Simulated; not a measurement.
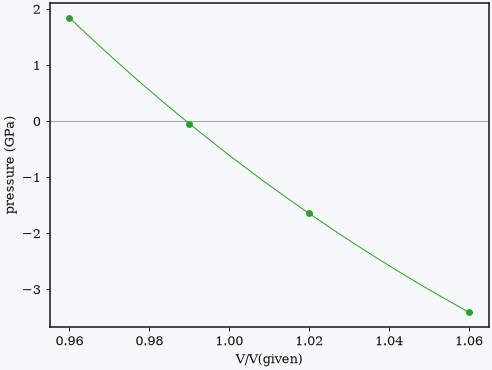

Plotted: pressure against V/V(given).

How it was computed, with an electronic-structure code: periodic Kohn-Sham DFT of a crystal at fixed atoms, scaled to the stated factor times the given cell; pressure positive in compression, energy less spherical unpolarised free atoms. Level: PBEsol, no spin-orbit coupling.

### For which of these solids was it computed?
A. Hg, P6/mmm (No. 191), 23.0 Å³/atom
B. NaTl, Fd-3m (No. 227), 26.1 Å³/atom
C. TlBiS₂, R-3m (No. 166), 26.6 Å³/atom

C, TlBiS₂: pressure from −3.408 GPa to 1.843 GPa. The others give: NaTl, pressure from −1.067 GPa to 1.140 GPa; Hg, pressure from 4.092 GPa to 11.496 GPa.

For Hg, limits of the calculation: field gradient without spin-orbit coupling on heavy atoms; no gap: field gradients move with the k mesh; no spin-orbit coupling on heavy atoms; the volumes run don't bracket the minimum of the energy, so any equilibrium value is extrapolated; the atomic fractions, and in a volume scan the shape, are frozen while scaling, which makes layered, chain and framework solids too stiff.

For NaTl, limits of the calculation: no spin-orbit coupling on heavy atoms.

For TlBiS₂, limits of the calculation: PAW files made with PBE; field gradient without spin-orbit coupling on heavy atoms; no spin-orbit coupling on heavy atoms; small gap, it may come from the mesh; the atomic fractions, and in a volume scan the shape, are frozen while scaling, which makes layered, chain and framework solids too stiff.

Timing: 12 timed runs behind this (inputs of 3 to 4 atoms) needed 5.9 to 15 s of wall time each (median 13 s), on one thread of various AMD EPYC, Arm Neoverse and Intel Xeon processors. Launch command: `dft run input.yaml --threads 1 --pin off --max-ram 4096MiB --backend cpu --events-out ev --progress --plain --runs-dir out`. The hosts were shared, so the times are rough. The program was a development build.
